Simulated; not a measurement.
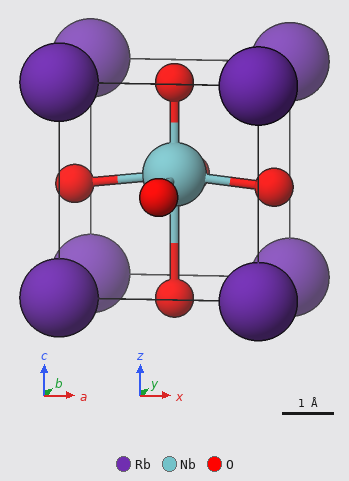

Energy scan for a crystal of RbNbO$_{3}$ (P4mm), in which the ratio of the cell's length along z to its lengths across, counted as 1 for the reference, is changed at fixed volume (a c/a path), with the atoms kept at their fractional coordinates. x, y and z are the Cartesian axes of the input. The picture shows the reference cell. The picture is a ball-and-stick view of the cell of the calculation, seen along the b axis, with a slight tilt.

Theory: DFT PBE, scalar-relativistic, plane waves, PAW. (plane-wave cutoff 420 eV; k-point mesh 8 × 8 × 8; occupations gaussian; smearing width 0.05 eV; no spin polarisation). Energies (free energies at the smearing named) are counted from the cell as listed in its source, which wasn't relaxed.

```
Rb Nb O
1.0
     4.00874    0.00000    0.00000
     0.00000    4.00874    0.00000
     0.00000    0.00000    4.31520
Rb Nb O
1 1 3
Direct
  0.00000 0.00000 0.00000
  0.50000 0.50000 0.52510
  0.50000 0.50000 0.95090
  0.50000 0.00000 0.47420
  0.00000 0.50000 0.47420
```

Q: What energies does the calculation give (the relative ratio: 0.85, 0.92, 0.96, 1.00, 1.10, 1.20)?

A:
```csv
axial ratio over its reference value,E − E(ref) (meV/atom)
0.85,210.0
0.92,47.9
0.96,9.5
1.00,0.0
1.10,69.2
1.20,231.9
```

Of the computed points the lowest is at the relative ratio 1.00, 0.0 meV/atom. The unrelaxed reference is under a pressure of 1.8 GPa. The distortion keeps the space group P4mm. At the relative ratio 1.20 the cell of the drawing goes a 4.009 → 3.772 Å, b 4.009 → 3.772 Å, c 4.315 → 4.873 Å.

Run times: 6 of the runs behind this (PBE single point; inputs of 5 atoms) took 14 to 18 s of wall time each (median 15 s), on one thread (processor not recorded). Launch command: `dft run input.yaml --threads 1 --pin off --max-ram 1228MiB --backend cpu --events-out ev --progress --plain --runs-dir out`. The program was a development build.
